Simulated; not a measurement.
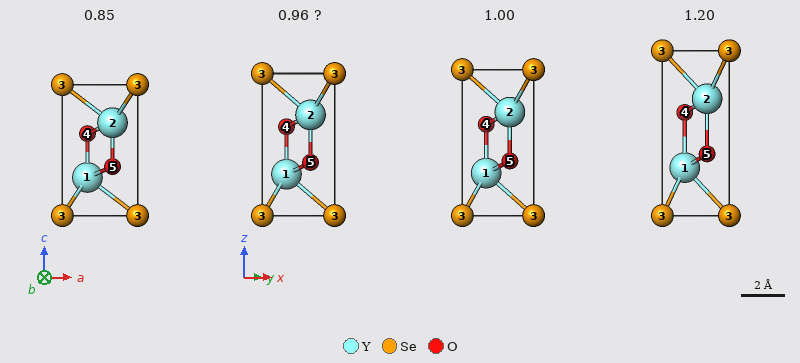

A scan of crystalline Y₂SeO₂ (P-3m1): the ratio of the cell's length along z to its lengths across, counted as 1 for the reference, is changed at fixed volume (a c/a path), with the atoms kept at their fractional coordinates. x, y and z are the Cartesian axes of the input. Style: ball-and-stick. Shown: the cell of the calculation, along the b axis.

Level of theory: DFT LDA, scalar-relativistic, plane waves, PAW. (plane-wave cutoff 420 eV; k-point mesh 9 × 9 × 6; occupations gaussian; smearing width 0.05 eV; no spin polarisation). Energies (free energies at the smearing named) are counted from the cell as listed in its source, which wasn't relaxed.

| axial ratio over its reference value | energy change (meV/atom) |
| --- | --- |
| 0.85 | 118.8 |
| 0.92 | 31.1 |
| 0.96 | ? |
| 1.00 | 0.0 |
| 1.05 | 10.8 |
| 1.10 | 41.6 |
| 1.20 | 154.7 |

### Fill in the missing row.

A straight line between the two neighbours gives 15.6 meV/atom. A cubic through the four nearest rows (0.85, 0.92, 1.00, 1.05) gives, with Lagrange weights, (−0.0686)(118.8) + (0.5440)(31.1) + (0.6600)(0.0) + (−0.1354)(10.8) = 7.3 meV/atom. The calculation gives 7.5 meV/atom, so the cubic is 0.2 meV/atom too low and the straight line 8.1 meV/atom too high, as the curve bends upwards here.

The whole profile:

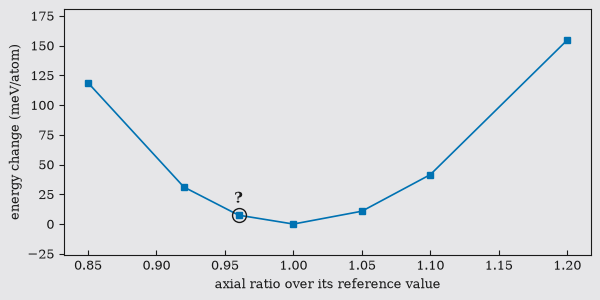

Time and hardware: 7 of the runs behind this (LDA single point; inputs of 5 atoms) needed 15 to 22 s of wall time each (median 17 s), on one thread of Arm Neoverse N1. Launch command: `dft run input.yaml --threads 1 --pin off --max-ram 1228MiB --backend cpu --events-out ev --progress --plain --runs-dir out`. The hosts were shared, so the times are rough. The program was a development build.
